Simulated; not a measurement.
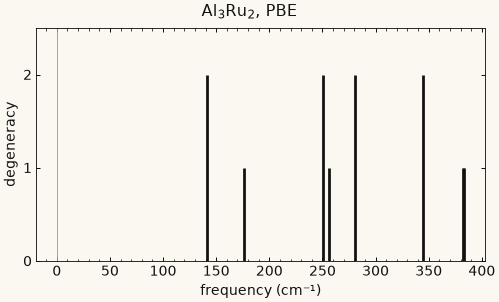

How it was computed, with an electronic-structure code: harmonic phonon frequencies at the zone centre with atoms at rest in the given cell, without the long-range term of polar modes, the three translations left out, imaginary frequencies are negative; plane waves with PAW datasets, Γ-centred k mesh. Level: PBE, no spin polarisation.

```json
{"setting": "wave cutoff", "value": "420 eV"}
{"setting": "k mesh", "value": "16×16×16"}
{"setting": "occupations", "value": "Fermi–Dirac"}
{"setting": "smearing width", "value": "0.15 eV"}
{"setting": "pressure", "value": "0 GPa"}
{"setting": "phonon method", "value": "linear response"}
```

The given structure:
```xyz
5
Lattice="-1.5501 1.5501 7.1924 1.5501 -1.5501 7.1924 1.5501 1.5501 -7.1924" Properties=species:S:1:pos:R:3 pbc="T T T"
Al    0.0000    0.0000    0.0000
Al    0.0000    0.0000   11.5940
Al    0.0000    0.0000    2.7908
Ru    0.0000    0.0000    8.7140
Ru    0.0000    0.0000    5.6709
```

Caption: Zone-centre optical phonon frequencies (the three acoustic modes are left out) for Al₃Ru₂, space group I4/mmm (No. 139).

No frequency is imaginary, so the structure is stable to these displacements (zone-boundary modes weren't tested here). The highest mode lies at 383.5 cm⁻¹. The optical modes lie at 141.2 (×2), 175.9, 250.3 (×2), 255.9, 281.0 (×2), 344.5 (×2), 382.7, 383.5 cm⁻¹.

Note: metal sensitive to the k mesh.

The PBE phonon run behind this took 19 min on 2 threads of Arm Neoverse V1, with a peak memory of 3.4 GiB. Command: `dft run input.yaml --threads 2 --pin off --max-ram 6144MiB --backend cpu --events-out ev --progress --plain --runs-dir out`. The host was shared, and the program was a development build.
